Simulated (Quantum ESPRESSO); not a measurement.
Run report: NaCl, single-point calculation

NaCl (Fm-3m, 2 atoms in the cell), computed with Kohn-Sham DFT of a periodic cell, PBE, SSSP 1.3 efficiency PBE, no spin polarisation (Quantum ESPRESSO 7.5).

The structure derives from a Materials Project entry. The volume is scaled by 0.96.

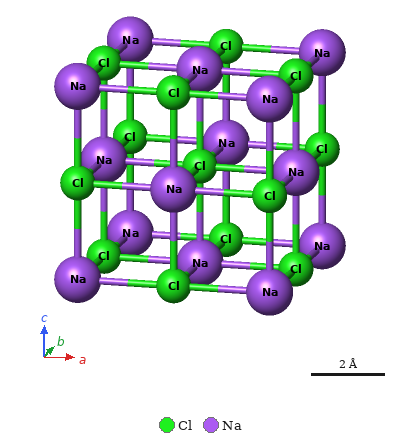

*The structure as given in the input (ball-and-stick view of the cell 4 times as large as that of the calculation, set on its symmetry axes, seen slightly off an axis).*

Near neighbours in the crystal (not all of them lie inside the picture): Cl has 6 Na at 2.76 Å; Na has 6 Cl at 2.76 Å.

**Key numbers**

```tsv
quantity	value
outcome	converged
space group (tolerance 0.01 Å)	Fm-3m (225)
electrons treated	16
free energy	−1753.7897 eV
Fermi energy	4.086 eV
gap on the k-point mesh	5.38 eV
pressure	3.06 GPa
largest force (length of the vector)	under 0.001 eV/Å
hardware	1 thread of Arm Neoverse V1, 24 GiB of memory available, shared host
wall time	21 s
peak memory	0.19 GiB
```

Notes on the run: negative rho.

**The input**
```
&CONTROL
  calculation = 'scf'
  prefix = 'pwscf'
  outdir = './tmp'
  pseudo_dir = './pseudo'
  tprnfor = .true.
  tstress = .true.
  disk_io = 'nowf'
/
&SYSTEM
  ibrav = 0
  nat = 2
  ntyp = 2
  ecutwfc = 55
  ecutrho = 440
  nbnd = 14
  occupations = 'smearing'
  smearing = 'fd'
  degauss = 0.00367493
/
&ELECTRONS
  conv_thr = 4d-10
  electron_maxstep = 120
  mixing_beta = 0.5
/
ATOMIC_SPECIES
Cl    35.4500 cl_pbe_v1.4.uspp.F.UPF
Na    22.9898 na_pbe_v1.5.uspp.F.UPF
CELL_PARAMETERS angstrom
   0.0000000000    2.7563009776    2.7563009776
   2.7563009776    0.0000000000    2.7563009776
   2.7563009776    2.7563009776    0.0000000000
ATOMIC_POSITIONS crystal
Cl     0.5000000000    0.5000000000    0.5000000000
Na     0.0000000000    0.0000000000    0.0000000000
K_POINTS automatic
8 8 8 0 0 0
```

Launched with:
```bash
OMP_NUM_THREADS=1 pw.x -in pw.in > pw.out
```

**What the program printed**
```
This program is part of the open-source Quantum ESPRESSO suite
     for quantum simulation of materials; please cite
         "P. Giannozzi et al., J. Phys.:Condens. Matter 21 395502 (2009);
         "P. Giannozzi et al., J. Phys.:Condens. Matter 29 465901 (2017);
         "P. Giannozzi et al., J. Chem. Phys. 152 154105 (2020);
          URL
     in publications or presentations arising from this work. More details at

     Message from routine setup:
     using ibrav=0 with symmetry is DISCOURAGED, use correct ibrav instead

     G-vector sticks info
     --------------------
     sticks:   dense  smooth     PW     G-vecs:    dense   smooth      PW
     Sum        1651     823    253                44039    15593    2685

     Using Slab Decomposition

     bravais-lattice index     =            0
     lattice parameter (alat)  =       7.3661  a.u.
     unit-cell volume          =     282.6224 (a.u.)^3
     number of atoms/cell      =            2
     number of atomic types    =            2
     number of electrons       =        16.00
     number of Kohn-Sham states=           14
     kinetic-energy cutoff     =      55.0000  Ry
     charge density cutoff     =     440.0000  Ry
     scf convergence threshold =      4.0E-10
     mixing beta               =       0.5000
     number of iterations used =            8  plain     mixing
     Exchange-correlation=  SLA  PW   PBX  PBC
                           (   1   4   3   4   0   0   0)

     celldm(1)=   7.366149  celldm(2)=   0.000000  celldm(3)=   0.000000
     celldm(4)=   0.000000  celldm(5)=   0.000000  celldm(6)=   0.000000

     crystal axes: (cart. coord. in units of alat)
               a(1) = (   0.000000   0.707107   0.707107 )
               a(2) = (   0.707107   0.000000   0.707107 )
               a(3) = (   0.707107   0.707107   0.000000 )

     reciprocal axes: (cart. coord. in units 2 pi/alat)
               b(1) = ( -0.707107  0.707107  0.707107 )
               b(2) = (  0.707107 -0.707107  0.707107 )
               b(3) = (  0.707107  0.707107 -0.707107 )

     PseudoPot. # 1 for Cl read from file:
     cl_pbe_v1.4.uspp.F.UPF
     Pseudo is Ultrasoft + core correction, Zval =  7.0
     Generated by new atomic code, or converted to UPF format
     Using radial grid of  909 points,  6 beta functions with:
                l(1) =   0
                l(2) =   0
                l(3) =   1
                l(4) =   1
                l(5) =   2
                l(6) =   2
     Q(r) pseudized with  8 coefficients,  rinner =    1.300   1.300   1.300
                                                       1.300   1.300

     PseudoPot. # 2 for Na read from file:
     na_pbe_v1.5.uspp.F.UPF
     Pseudo is Ultrasoft, Zval =  9.0
     Generated by new atomic code, or converted to UPF format
     Using radial grid of  819 points,  5 beta functions with:
                l(1) =   0
                l(2) =   0
                l(3) =   1
                l(4) =   1
                l(5) =   2
     Q(r) pseudized with  8 coefficients,  rinner =    1.250   1.250   1.250
                                                       1.250   1.250

     atomic species   valence    mass     pseudopotential
     Cl                7.00    35.45000     Cl( 1.00)
     Na                9.00    22.98980     Na( 1.00)

     48 Sym. Ops., with inversion, found

   Cartesian axes

     site n.     atom                  positions (alat units)
         1        Cl     tau(   1) = (   0.7071068   0.7071068   0.7071068  )
         2        Na     tau(   2) = (   0.0000000   0.0000000   0.0000000  )

     number of k points=    29  Fermi-Dirac smearing, width (Ry)=  0.0037
                       cart. coord. in units 2pi/alat
        k(    1) = (   0.0000000   0.0000000   0.0000000), wk =   0.0039062
        k(    2) = (   0.0883883   0.0883883  -0.0883883), wk =   0.0312500
        k(    3) = (   0.1767767   0.1767767  -0.1767767), wk =   0.0312500
        k(    4) = (   0.2651650   0.2651650  -0.2651650), wk =   0.0312500
        k(    5) = (  -0.3535534  -0.3535534   0.3535534), wk =   0.0156250
        k(    6) = (   0.1767767   0.0000000   0.0000000), wk =   0.0234375
        k(    7) = (   0.2651650   0.0883883  -0.0883883), wk =   0.0937500
        k(    8) = (   0.3535534   0.1767767  -0.1767767), wk =   0.0937500
        k(    9) = (  -0.2651650  -0.4419417   0.4419417), wk =   0.0937500
        k(   10) = (  -0.1767767  -0.3535534   0.3535534), wk =   0.0937500
        k(   11) = (  -0.0883883  -0.2651650   0.2651650), wk =   0.0937500
        k(   12) = (   0.0000000  -0.1767767   0.1767767), wk =   0.0468750
        k(   13) = (   0.3535534   0.0000000   0.0000000), wk =   0.0234375
        k(   14) = (   0.4419417   0.0883883  -0.0883883), wk =   0.0937500
        k(   15) = (  -0.1767767  -0.5303301   0.5303301), wk =   0.0937500
        k(   16) = (  -0.0883883  -0.4419417   0.4419417), wk =   0.0937500
        k(   17) = (   0.0000000  -0.3535534   0.3535534), wk =   0.0468750
        k(   18) = (   0.5303301  -0.0000000   0.0000000), wk =   0.0234375
        k(   19) = (  -0.0883883  -0.6187184   0.6187184), wk =   0.0937500
        k(   20) = (   0.0000000  -0.5303301   0.5303301), wk =   0.0468750
        k(   21) = (  -0.7071068   0.0000000   0.0000000), wk =   0.0117188
        k(   22) = (   0.3535534   0.1767767   0.0000000), wk =   0.0937500
        k(   23) = (  -0.2651650  -0.4419417   0.6187184), wk =   0.1875000
        k(   24) = (  -0.1767767  -0.3535534   0.5303301), wk =   0.0937500
        k(   25) = (  -0.1767767  -0.5303301   0.7071068), wk =   0.0937500
        k(   26) = (  -0.0883883  -0.4419417   0.6187184), wk =   0.1875000
        k(   27) = (   0.0000000  -0.3535534   0.5303301), wk =   0.0937500
        k(   28) = (  -0.7071068   0.1767767  -0.0000000), wk =   0.0468750
        k(   29) = (  -0.7071068   0.3535534   0.0000000), wk =   0.0234375

     Dense  grid:    44039 G-vectors     FFT dimensions: (  50,  50,  50)

     Smooth grid:    15593 G-vectors     FFT dimensions: (  36,  36,  36)

     Initial potential from superposition of free atoms

     starting charge      15.9937, renormalised to      16.0000

     negative rho (up, down):  1.465E-02 0.000E+00
     Starting wfcs are    9 randomized atomic wfcs +    5 random wfcs

     Self-consistent Calculation

     iteration #  1     ecut=    55.00 Ry     beta= 0.50
     Davidson diagonalization with overlap
     ethr =  1.00E-02,  avg # of iterations =  7.7

     Threshold (ethr) on eigenvalues was too large:
     Diagonalizing with lowered threshold

     Davidson diagonalization with overlap
     ethr =  3.04E-04,  avg # of iterations =  2.9

     negative rho (up, down):  1.496E-02 0.000E+00

     total energy              =    -128.89165549 Ry
     estimated scf accuracy    <       0.04701000 Ry

     iteration #  2     ecut=    55.00 Ry     beta= 0.50
     Davidson diagonalization with overlap
     ethr =  2.94E-04,  avg # of iterations =  2.0

     negative rho (up, down):  1.464E-02 0.000E+00

     total energy              =    -128.90076755 Ry
     estimated scf accuracy    <       0.00210413 Ry

     iteration #  3     ecut=    55.00 Ry     beta= 0.50
     Davidson diagonalization with overlap
     ethr =  1.32E-05,  avg # of iterations =  5.3

     negative rho (up, down):  1.431E-02 0.000E+00

     total energy              =    -128.90109752 Ry
     estimated scf accuracy    <       0.00051559 Ry

     iteration #  4     ecut=    55.00 Ry     beta= 0.50
     Davidson diagonalization with overlap
     ethr =  3.22E-06,  avg # of iterations =  2.8

     negative rho (up, down):  1.431E-02 0.000E+00

     total energy              =    -128.90116026 Ry
     estimated scf accuracy    <       0.00000341 Ry

     iteration #  5     ecut=    55.00 Ry     beta= 0.50
     Davidson diagonalization with overlap
     ethr =  2.13E-08,  avg # of iterations =  4.0

     negative rho (up, down):  1.429E-02 0.000E+00

     total energy              =    -128.90116722 Ry
     estimated scf accuracy    <       0.00000041 Ry

     iteration #  6     ecut=    55.00 Ry     beta= 0.50
     Davidson diagonalization with overlap
     ethr =  2.56E-09,  avg # of iterations =  2.0

     negative rho (up, down):  1.429E-02 0.000E+00

     total energy              =    -128.90116823 Ry
     estimated scf accuracy    <       0.00000009 Ry

     iteration #  7     ecut=    55.00 Ry     beta= 0.50
     Davidson diagonalization with overlap
     ethr =  5.59E-10,  avg # of iterations =  2.0

     negative rho (up, down):  1.429E-02 0.000E+00

     total energy              =    -128.90116845 Ry
     estimated scf accuracy    <          2.5E-09 Ry

     iteration #  8     ecut=    55.00 Ry     beta= 0.50
     Davidson diagonalization with overlap
     ethr =  1.57E-11,  avg # of iterations =  2.4

     negative rho (up, down):  1.429E-02 0.000E+00

     total energy              =    -128.90116850 Ry
     estimated scf accuracy    <          6.0E-10 Ry

     iteration #  9     ecut=    55.00 Ry     beta= 0.50
     Davidson diagonalization with overlap
     ethr =  3.73E-12,  avg # of iterations =  2.1

     negative rho (up, down):  1.429E-02 0.000E+00

     End of self-consistent calculation

          k = 0.0000 0.0000 0.0000 (  1917 PWs)   bands (ev):

   -47.2564 -19.1740 -19.1740 -19.1740 -11.2886   1.5363   1.5363   1.5363
     6.9172  12.6312  12.6312  12.6312  14.7860  14.7860

          k = 0.0884 0.0884-0.0884 (  1946 PWs)   bands (ev):

   -47.2562 -19.1800 -19.1744 -19.1744 -11.2319   1.1272   1.4888   1.4888
     7.4406  12.1260  12.8394  12.8394  14.5725  14.5725

          k = 0.1768 0.1768-0.1768 (  1949 PWs)   bands (ev):

   -47.2558 -19.1943 -19.1753 -19.1753 -11.0906   0.3195   1.3780   1.3780
     8.4127  11.6838  12.9749  12.9749  14.8259  14.8259

          k = 0.2652 0.2652-0.2652 (  1949 PWs)   bands (ev):

   -47.2554 -19.2085 -19.1763 -19.1763 -10.9424  -0.3500   1.2725   1.2725
     8.8741  12.1941  12.7184  12.7184  16.1964  16.1964

          k =-0.3536-0.3536 0.3536 (  1946 PWs)   bands (ev):

   -47.2553 -19.2143 -19.1767 -19.1767 -10.8787  -0.6028   1.2301   1.2301
     8.9152  12.5879  12.5879  12.7350  17.0096  17.6315

          k = 0.1768 0.0000 0.0000 (  1957 PWs)   bands (ev):

   -47.2562 -19.1796 -19.1755 -19.1755 -11.2146   1.1011   1.4262   1.4262
     7.6144  11.8039  13.0400  13.0400  13.9198  15.0017

          k = 0.2652 0.0884-0.0884 (  1957 PWs)   bands (ev):

   -47.2559 -19.1898 -19.1771 -19.1763 -11.1054   0.5143   1.3075   1.3162
     8.4768  11.2749  12.8944  13.3614  13.9987  15.3212

          k = 0.3536 0.1768-0.1768 (  1952 PWs)   bands (ev):

   -47.2554 -19.2029 -19.1780 -19.1777 -10.9630  -0.1241   1.1567   1.2049
     9.1833  11.5043  12.2936  13.1898  15.2487  16.4998

          k =-0.2652-0.4419 0.4419 (  1953 PWs)   bands (ev):

   -47.2552 -19.2108 -19.1794 -19.1779 -10.8718  -0.4743   1.0237   1.1735
     9.3261  11.9562  12.4164  12.9379  16.6675  17.6394

          k =-0.1768-0.3536 0.3536 (  1949 PWs)   bands (ev):

   -47.2553 -19.2091 -19.1803 -19.1767 -10.8912  -0.3967   0.9927   1.2293
     9.3427  12.0795  12.2244  12.9174  16.0113  17.7667

          k =-0.0884-0.2652 0.2652 (  1945 PWs)   bands (ev):

   -47.2556 -19.1991 -19.1796 -19.1752 -11.0081   0.0696   1.0910   1.3440
     9.0558  11.4658  12.5387  13.1819  14.4074  16.2714

          k = 0.0000-0.1768 0.1768 (  1955 PWs)   bands (ev):

   -47.2560 -19.1870 -19.1772 -19.1742 -11.1484   0.6985   1.2972   1.4534
     8.1402  11.6172  12.9609  13.1820  13.9255  15.0713

          k = 0.3536 0.0000 0.0000 (  1964 PWs)   bands (ev):

   -47.2556 -19.1908 -19.1793 -19.1793 -11.0444   0.3516   1.1801   1.1801
     8.9687  10.6037  12.5659  14.1343  14.1343  15.5959

          k = 0.4419 0.0884-0.0884 (  1957 PWs)   bands (ev):

   -47.2553 -19.1978 -19.1816 -19.1809 -10.9408  -0.0044   0.9812   1.0728
     9.5721  10.4108  12.0998  14.2806  15.1507  16.5544

          k =-0.1768-0.5303 0.5303 (  1941 PWs)   bands (ev):

   -47.2551 -19.2031 -19.1853 -19.1807 -10.8544  -0.2118   0.6738   1.0428
     9.8514  11.0276  11.9086  13.9149  16.0397  17.6967

          k =-0.0884-0.4419 0.4419 (  1946 PWs)   bands (ev):

   -47.2550 -19.2036 -19.1883 -19.1790 -10.8387  -0.1867   0.4733   1.1051
    10.1405  11.3090  11.9639  13.6443  16.1542  16.2178

          k = 0.0000-0.3536 0.3536 (  1947 PWs)   bands (ev):

   -47.2553 -19.2019 -19.1860 -19.1767 -10.9036  -0.0808   0.6474   1.2285
    10.0476  11.3522  11.7388  13.5230  14.7719  17.8281

          k = 0.5303-0.0000 0.0000 (  1964 PWs)   bands (ev):

   -47.2551 -19.1987 -19.1832 -19.1832 -10.8881  -0.1537   0.9572   0.9572
     9.4463   9.7958  12.6202  15.6493  15.6493  16.3497

          k =-0.0884-0.6187 0.6187 (  1957 PWs)   bands (ev):

   -47.2549 -19.1998 -19.1867 -19.1836 -10.8360  -0.2200   0.7224   0.9196
     9.5270   9.9257  12.8067  15.3219  16.2700  17.7013

          k = 0.0000-0.5303 0.5303 (  1938 PWs)   bands (ev):

   -47.2549 -19.1963 -19.1943 -19.1819 -10.8156  -0.0340   0.2887   0.9786
     9.8709  10.7515  12.4117  14.5396  15.5862  17.0370

          k =-0.7071 0.0000 0.0000 (  1964 PWs)   bands (ev):

   -47.2549 -19.2009 -19.1848 -19.1848 -10.8280  -0.3126   0.8706   0.8706
     9.2464   9.5184  13.3591  16.7419  16.9493  16.9495

          k = 0.3536 0.1768 0.0000 (  1944 PWs)   bands (ev):

   -47.2555 -19.1963 -19.1813 -19.1770 -10.9991   0.1529   1.0116   1.2477
     9.3280  10.9083  12.2352  13.8824  14.2006  16.3671

          k =-0.2652-0.4419 0.6187 (  1945 PWs)   bands (ev):

   -47.2552 -19.2032 -19.1841 -19.1786 -10.8892  -0.1714   0.7637   1.1265
     9.9477  11.3261  11.6119  13.6158  15.4339  17.9616

          k =-0.1768-0.3536 0.5303 (  1954 PWs)   bands (ev):

   -47.2551 -19.2062 -19.1848 -19.1797 -10.8425  -0.3028   0.6756   1.0672
    10.0217  11.3091  12.0745  13.4268  16.1354  17.4694

          k =-0.1768-0.5303 0.7071 (  1944 PWs)   bands (ev):

   -47.2551 -19.1996 -19.1854 -19.1826 -10.8663  -0.1267   0.7554   0.9390
     9.9843  10.2915  11.9875  14.5656  15.7691  17.7873

          k =-0.0884-0.4419 0.6187 (  1943 PWs)   bands (ev):

   -47.2549 -19.1987 -19.1900 -19.1835 -10.8197  -0.0541   0.4114   0.8780
    10.2842  10.8754  11.8645  13.8928  16.2472  17.7304

          k = 0.0000-0.3536 0.5303 (  1930 PWs)   bands (ev):

   -47.2550 -19.1995 -19.1908 -19.1813 -10.8294  -0.0133   0.3293   0.9742
    10.7382  11.0353  11.4220  13.7470  16.1767  16.5106

          k =-0.7071 0.1768-0.0000 (  1950 PWs)   bands (ev):

   -47.2549 -19.1985 -19.1871 -19.1863 -10.8167  -0.1707   0.6564   0.7782
     9.7947  10.0666  12.7534  14.6059  17.1527  17.9272

          k =-0.7071 0.3536 0.0000 (  1912 PWs)   bands (ev):

   -47.2549 -19.1928 -19.1928 -19.1879 -10.8053   0.2082   0.2082   0.6892
    10.6129  11.3849  11.3849  13.1901  17.7149  18.1018

     the Fermi energy is     4.0859 ev

!    total energy              =    -128.90116852 Ry
     estimated scf accuracy    <          2.7E-11 Ry
     smearing contrib. (-TS)   =       0.00000000 Ry
     internal energy E=F+TS    =    -128.90116852 Ry

     The total energy is F=E-TS. E is the sum of the following terms:
     one-electron contribution =     -79.07971018 Ry
     hartree contribution      =      44.50640047 Ry
     xc contribution           =     -23.93170482 Ry
     ewald contribution        =     -70.39615399 Ry

     convergence has been achieved in   9 iterations

     negative rho (up, down):  1.429E-02 0.000E+00

     Forces acting on atoms (cartesian axes, Ry/au):

     atom    1 type  1   force =     0.00000000   -0.00000000   -0.00000000
     atom    2 type  2   force =    -0.00000000   -0.00000000    0.00000000

     Total force =     0.000000     Total SCF correction =     0.000000

     Computing stress (Cartesian axis) and pressure

     negative rho (up, down):  1.429E-02 0.000E+00
          total   stress  (Ry/bohr**3)                   (kbar)     P=       30.59
   0.00020797  -0.00000000  -0.00000000           30.59       -0.00       -0.00
  -0.00000000   0.00020797  -0.00000000           -0.00       30.59       -0.00
  -0.00000000  -0.00000000   0.00020797           -0.00       -0.00       30.59

=------------------------------------------------------------------------------=
   JOB DONE.
=------------------------------------------------------------------------------=
```

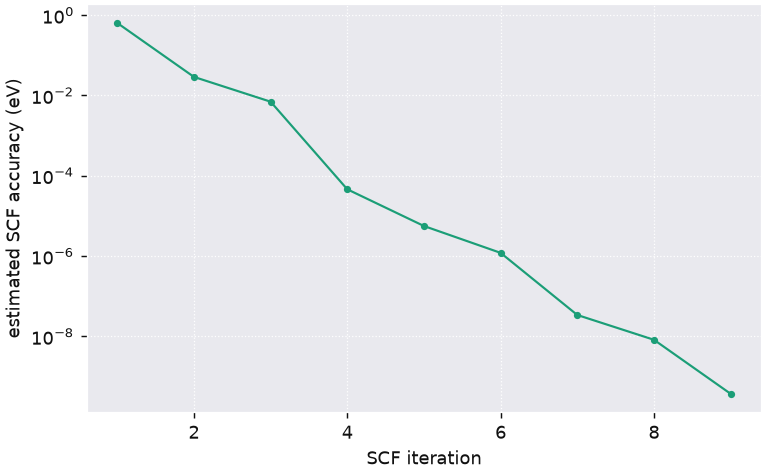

*Convergence of the self-consistent field: estimated SCF accuracy against the iteration.*

The field takes 9 iterations in all.
